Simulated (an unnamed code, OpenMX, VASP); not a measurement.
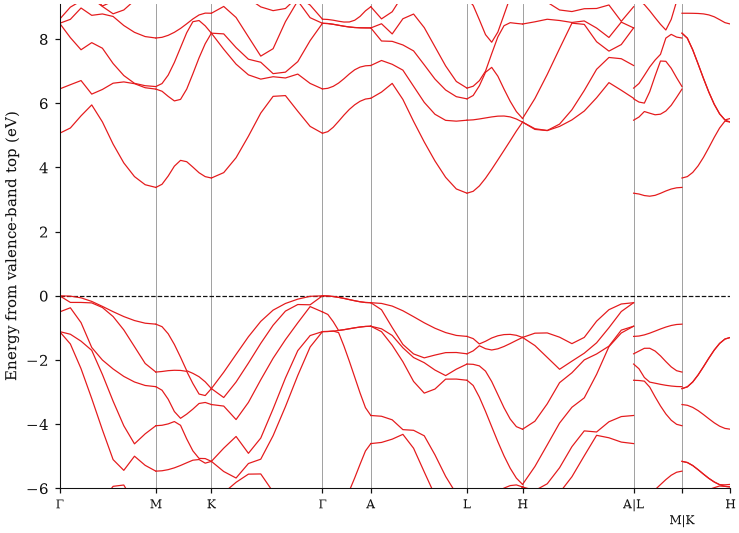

Band structure. Energies are counted from the top of the valence band.

Question: Which system does the plot belong to?
A. rocksalt HfN, space group Fm-3m, 2 atoms in the primitive cell (cubic a = 4.512 Å); PBEsol+U
B. CuO, space group Cc (No. 9), 4 atoms in the primitive cell (a = 2.90 Å, b = 2.90 Å, c = 5.13 Å, α = 97.78°, β = 97.78°, γ = 72.32°); PBE
C. MgAl2C2, space group P-3m1, 5 atoms in the cell (a = 3.377 Å, c = 5.817 Å (hexagonal axes)); PBE0

Answer: C. The bands leave a gap. The gap along this path is 3.10 eV and indirect, from the valence-band top at Γ to the conduction-band bottom between L and M; the smallest direct gap is 4.23 eV, between L and M. At L the lowest conduction band lies only 0.09 eV higher. Two bands meet at the valence-band top at Γ: it is doubly degenerate (spin aside). The top valence band spans 2.9 eV and the lowest conduction band 3.5 eV. A hexagonal (primitive) lattice: the path Γ–M–K–Γ–A–L–H–A|L–M|K–H runs through the special points of its Brillouin zone.

VASP; PBE0, VASP PAW PBE potentials, release 64 (Al, Mg, C), no spin polarisation, no spin-orbit coupling, 6×6×4 k mesh, 520 eV cutoff, Gaussian smearing of 0.02 eV.

The PAW data sets were made with another functional. The k mesh is thin for exact exchange.

Time and hardware:

- VASP: 42 min of wall time on 1 core of an Intel Xeon Platinum 8488C (Sapphire Rapids), started by `mpirun -np 1 vasp_std > vasp.out`.

The time is that of one run on a shared host, so it is rough. VASP's time is the sum of 2 launches, one after the other.
